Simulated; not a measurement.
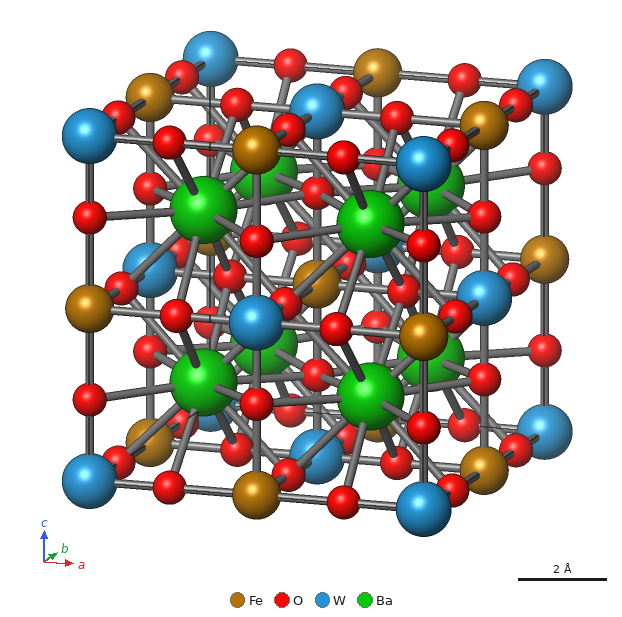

Crystal structure, ball-and-stick style, seen slightly off an axis. The box is the drawn cell (a repeat of the simulation cell); atoms on or close to its faces, edges and corners are drawn wherever they repeat. Cell: a = 8.14 Å, b = 8.14 Å, c = 8.13 Å, α = 90.00°, β = 90.00°, γ = 90.00°.

Origin: a structure as deposited in the Crystallography Open Database, scaled to 100.6 % of the listed volume; unrelaxed. The program was used for an electronic-structure calculation on it.

Q: Describe the arrangement of the atoms.

A: The solid is Ba$_{2}$FeWO$_{6}$. Strictly the space group is I4/m (No. 87, within 0.01 Å). It is a distorted form of a face-centred cubic structure, space group Fm-3m (No. 225) within 0.25 Å: double perovskite (elpasolite, K₂NaAlF₆ type). In the cell are 8 Ba, 4 Fe, 4 W, 24 O, which makes 4 formula units. The coordination shell of Fe holds six O in an octahedral arrangement at about 2.1 Å. Each O is bonded to four Ba, one Fe and one W in a distorted octahedral arrangement (about 2.9 Å to Ba, 2.1 Å to Fe, 1.9 Å to W). W is coordinated by six O in an octahedral arrangement at about 1.9 Å. Each Ba has twelve O in a cuboctahedral arrangement at about 2.9 Å. The bonds build a three-dimensional framework.

Calculation details: DFT, PAW plane waves, PBE; E_cut = 420 eV, k-points about 0.26 Å⁻¹ apart, cold smearing of 0.013 eV, no spin polarisation (a spin-restricted run, not always the ground state).

Q: Is the electronic structure metallic or gapped?

A: A semiconductor at this level, with a gap of 0.37 eV on the k-mesh.

Q: What does a Bader analysis give?

A: Ba +1.57 e; Fe +1.26 e; W +2.87 e; O -1.21 e.

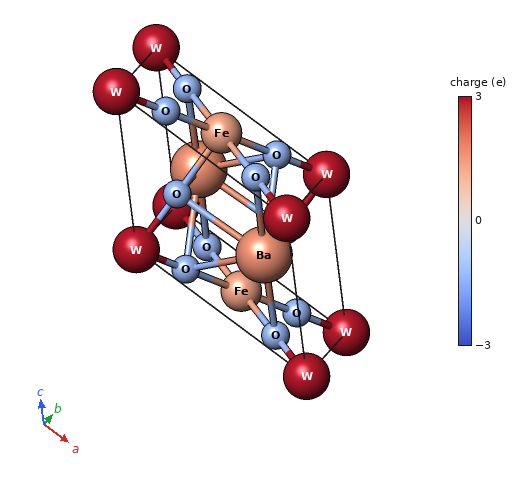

The atoms coloured by those charges. The run's cell of 10 atoms is drawn, so axes and origin can differ from the first picture.

Q: Do the forces and the stress vanish for this geometry?

A: No. The largest force is 1.42 eV/Å, on O. The pressure is -3.2 GPa, so the cell would contract.

Time and hardware: the run behind this (10 atoms in its input) took 92 s of wall time on one thread (processor not recorded). The program was a development build.
